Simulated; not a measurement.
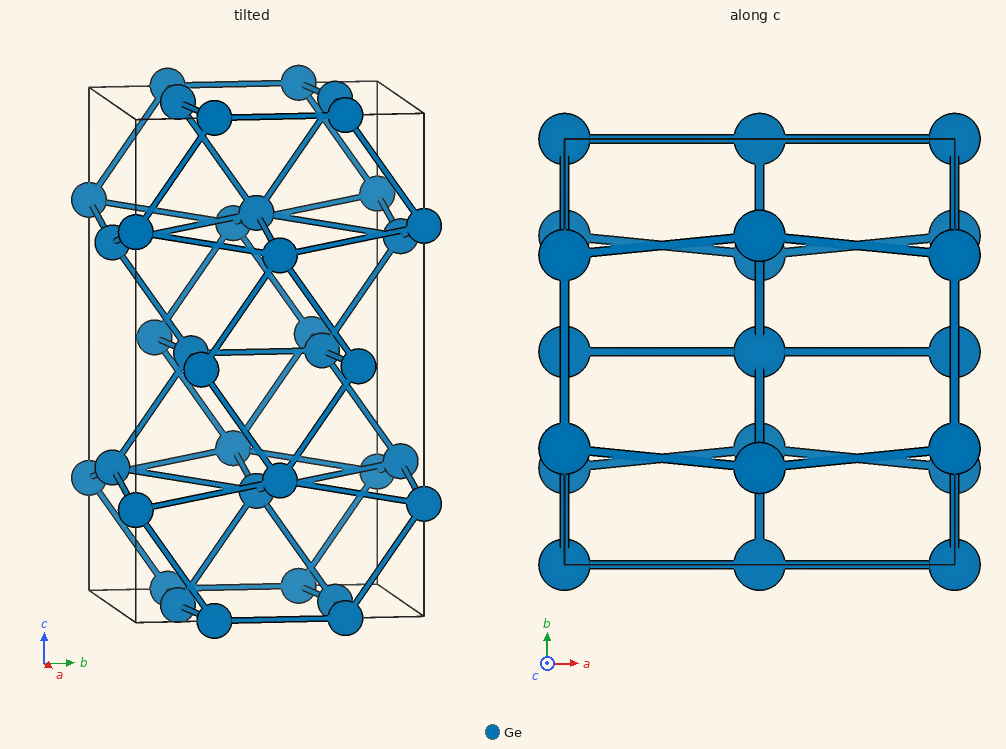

An orthographic ball-and-stick view of the structure, slightly off an axis and along the c axis. The wireframe shows the conventional unit cell.

Lattice: a = 5.224 Å, b = 5.702 Å, c = 9.873 Å, α = 90.00°, β = 90.00°, γ = 90.00°.

Question: How many atoms does the box hold, once sharing is allowed for?

Answer: 16 (germanium), counting shared atoms by their share.

Question: To which lattice type does it belong?

Answer: Face-centred orthorhombic.

Question: Name the space group.

Answer: Fmmm (No. 69), with Ge on 8i and Ge on 8h.

The initial geometry was a structure listed in the Materials Project. Earlier steps of the study, as a rule a relaxation of our own, may have changed the cell and positions, so they can lie some per cent off the listed ones. A calculation with the program used it as input.

Run time: the PBEsol single point behind this (20 atoms in its input) took 33 s on 4 threads of Intel Xeon at 2.5 GHz (Skylake/Cascade Lake), with a peak memory of 2 GiB. The host was shared with other jobs. The program was a development build.
